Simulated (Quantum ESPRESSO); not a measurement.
## Energy of CaO2 along an even scaling of the cell

System: CaO2 (3 atoms in the cell).
Method: Kohn-Sham DFT of a periodic cell, PBE, SSSP 1.3 efficiency PBE, no spin polarisation (Quantum ESPRESSO 7.5).

The 7 runs differ only in the geometry, by an even scaling of the cell at fixed fractional positions. The structure derives from a Materials Project entry.

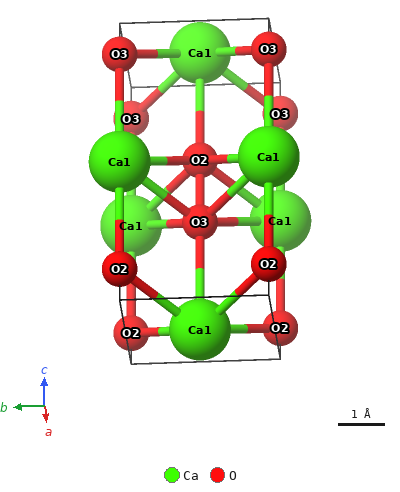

Figure 1. The structure of run 4 (ball-and-stick view of the cell 2 times as large as that of the calculation, set on its symmetry axes, seen at an oblique angle; atoms are numbered from 1 in the order of the input).

**The input of run 4**
```
&CONTROL
  calculation = 'scf'
  prefix = 'pwscf'
  outdir = './tmp'
  pseudo_dir = './pseudo'
  tprnfor = .true.
  tstress = .true.
  disk_io = 'low'
/
&SYSTEM
  ibrav = 0
  nat = 3
  ntyp = 2
  ecutwfc = 55
  ecutrho = 440
  nbnd = 18
  occupations = 'smearing'
  smearing = 'fd'
  degauss = 0.00367493
/
&ELECTRONS
  conv_thr = 6d-10
  electron_maxstep = 120
  mixing_beta = 0.5
/
ATOMIC_SPECIES
Ca    40.0780 Ca_pbe_v1.uspp.F.UPF
O     15.9990 O.pbe-n-kjpaw_psl.0.1.UPF
CELL_PARAMETERS angstrom
  -1.6401221511    1.6401221511    3.3575684600
   1.6401221511   -1.6401221511    3.3575684600
   1.6401221511    1.6401221511   -3.3575684600
ATOMIC_POSITIONS crystal
Ca     0.5000000000    0.5000000000    0.0000000000
O      0.1120490200    0.1120490200    0.0000000000
O      0.8879509800    0.8879509800    0.0000000000
K_POINTS automatic
11 11 11 0 0 0
```

**File pp_density.in of run 4**
```
&INPUTPP
  prefix = 'pwscf'
  outdir = './tmp'
  filplot = 'density.dat'
  plot_num = 0
/
&PLOT
  nfile = 1
  filepp(1) = 'density.dat'
  iflag = 3
  output_format = 6
  fileout = 'density.cube'
/
```

**File pp_potential.in of run 4**
```
&INPUTPP
  prefix = 'pwscf'
  outdir = './tmp'
  filplot = 'potential.dat'
  plot_num = 11
/
&PLOT
  nfile = 1
  filepp(1) = 'potential.dat'
  iflag = 3
  output_format = 6
  fileout = 'potential.cube'
/
```

Command:
```bash
OMP_NUM_THREADS=1 pw.x -in pw.in > pw.out
OMP_NUM_THREADS=1 pp.x -in pp_density.in > pp_density.out
OMP_NUM_THREADS=1 pp.x -in pp_potential.in > pp_potential.out
```

Lattice vectors (Å) and fractional positions of run 4:
```
  -1.640122    1.640122    3.357568
   1.640122   -1.640122    3.357568
   1.640122    1.640122   -3.357568
Ca  0.500000  0.500000  0.000000
O   0.112049  0.112049 -0.000000
O   0.887951  0.887951 -0.000000
```

Run 3 has the same physical settings and fractional positions; its lattice vectors (Å) are:
```
  -1.629114    1.629114    3.335034
   1.629114   -1.629114    3.335034
   1.629114    1.629114   -3.335034
```

**Results, with one run withheld**

```csv
run,volume per atom (Å³),"free energy per atom, from the lowest run given (meV)",pressure (GPa),gap on the mesh (eV)
1,11.320,31.75,10.48,3.06
2,11.561,17.93,7.56,3.10
3,11.802,?,?,?
4,12.042,2.45,2.54,2.92
5,12.283,0.00,0.39,2.83
6,12.524,0.62,−1.55,2.74
7,12.765,4.02,−3.30,2.65
```

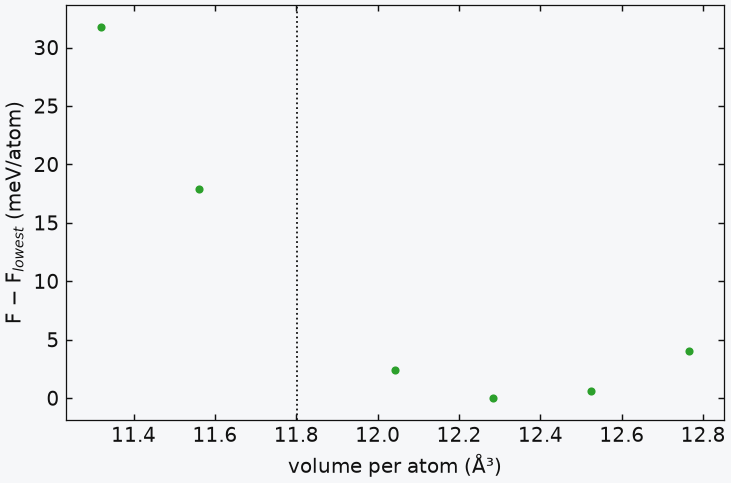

Figure 2. Free energy per atom of the runs given; the dotted line marks run 3.

Fit the runs given and predict run 3.

A cubic polynomial in V^(−2/3) (the Birch–Murnaghan form), fitted to the 6 runs given, misses them by at most 0.01 meV per atom. With x = V^(−2/3) − 0.19011 Å⁻², it reads F = 2.0942 + 1499.1 x + 2.5349e+05 x² + 1.4966e+05 x³ (meV per atom). At run 3 it gives 8.29 meV per atom, and the run itself gives 8.30. The slope of the fit gives a pressure −dF/dV of 5.11 GPa there, and the run prints 4.92 GPa. The two needn't agree exactly: the fit is approximate, and the printed stress carries an error of its own. The fit has its minimum at 12.352 Å³ per atom, where V d²F/dV² gives 102 GPa. Cell shape and fractional positions are held, so this is the stiffness under even scaling; the relaxed bulk modulus wasn't computed. The gap on the mesh lies between 2.65 eV (run 7) and 3.10 eV (run 2); run 3 has 3.02 eV. These are gaps of this functional on this mesh, which can miss the band edges; they aren't the measured gap.

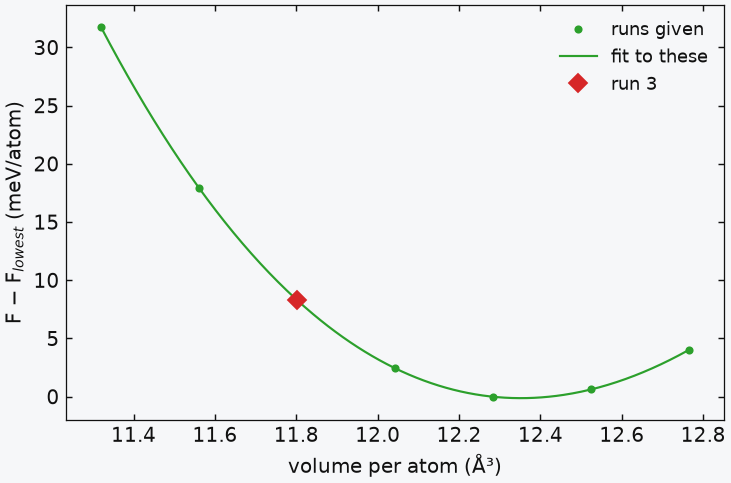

Figure 3. The fit and the withheld run.

**Some lines of the output (run 3)**
```
[...]
     number of k points=   126  Fermi-Dirac smearing, width (Ry)=  0.0037
     total energy              =    -158.31273878 Ry
     total energy              =    -158.37437637 Ry
     total energy              =    -158.38169830 Ry
     total energy              =    -158.38209596 Ry
     total energy              =    -158.38212335 Ry
     total energy              =    -158.38212497 Ry
     total energy              =    -158.38212508 Ry
     total energy              =    -158.38212509 Ry
     the Fermi energy is    10.0053 ev
!    total energy              =    -158.38212509 Ry
     The total energy is F=E-TS. E is the sum of the following terms:
     Computing stress (Cartesian axis) and pressure
          total   stress  (Ry/bohr**3)                   (kbar)     P=       49.17
```

Run times: 7 timed runs behind this (PBE single point; inputs of 3 atoms) took 71 to 85 s of wall time each (median 83 s), on one thread of Arm Neoverse V1. The hosts were shared, so the times are rough.
